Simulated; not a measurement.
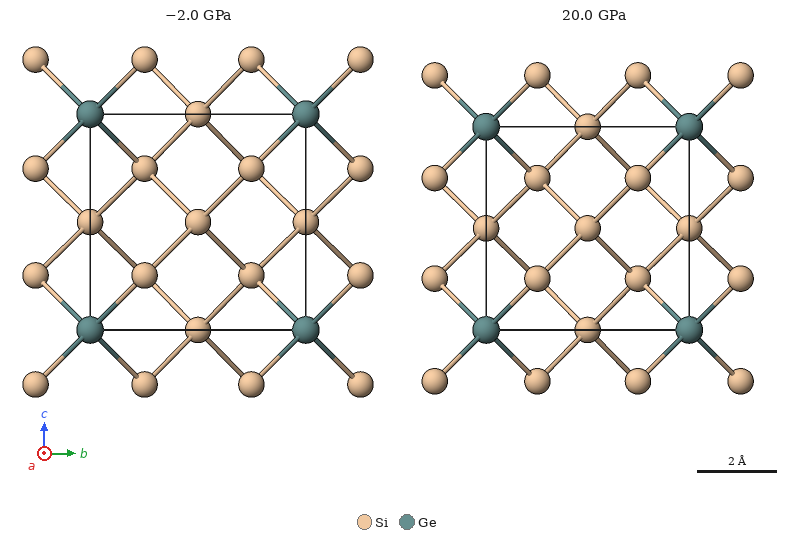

Solid Si₇Ge (set up in P-43m), relaxed (cell and atoms) at several target pressures. The picture shows the first and the last member. The picture is a ball-and-stick view of the cell of the calculation, seen along the a axis.

Computed with an electronic-structure code: DFT PBEsol, scalar-relativistic, plane waves, PAW. Set-up: plane-wave cutoff 420 eV; k-point mesh 8 × 8 × 8; occupations gaussian; smearing width 0.01 eV; no spin polarisation; cell and atoms relaxed; force threshold 0.008 eV/Å.

| pressure (GPa) | volume (Å³/atom) | a (Å) |
| --- | --- | --- |
| −2.0 | 20.796 | 5.500 |
| 0.0 | 20.337 | 5.459 |
| 2.0 | 19.919 | 5.421 |
| 5.0 | ? | ? |
| 10.0 | 18.565 | 5.296 |
| 20.0 | 17.358 | 5.178 |

Q: One row is withheld. What does the calculation give there?

A: Murnaghan's form V = V₀(1 + B′P/B₀)^(−1/B′), with V₀ = 20.337 Å³ from the row at zero pressure, fits the other rows with B₀ = 92.3 GPa and B′ = 3.75 (largest miss 0.006 Å³). At 5.0 GPa it gives 20.337 × (1 + 3.75 × 5.0/92.3)^(−1/3.75) = 19.358 Å³ per atom. The calculation gives 19.349 Å³/atom (a = 5.369 Å). The estimate is 0.009 Å³/atom too high. From the first member to the last: Ge–Si 2.407 → 2.265 Å, Si–Si 2.373 → 2.235 Å.

The whole series:

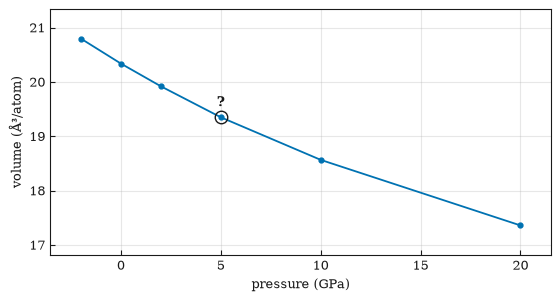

Whether another phase lies lower wasn't checked.

Timing: 6 of the runs behind this (inputs of 8 atoms) needed 19 to 27 s of wall time each (median 23 s), on 2 to 4 threads of Arm Neoverse V1. Among them: PBEsol cell relaxation, 19 s on 4 threads. Launch command of the longest: `dft run input.yaml --threads 2 --pin off --max-ram 5120MiB --backend cpu --events-out ev --progress --plain --runs-dir out`. The hosts were shared, and the program was a development build.
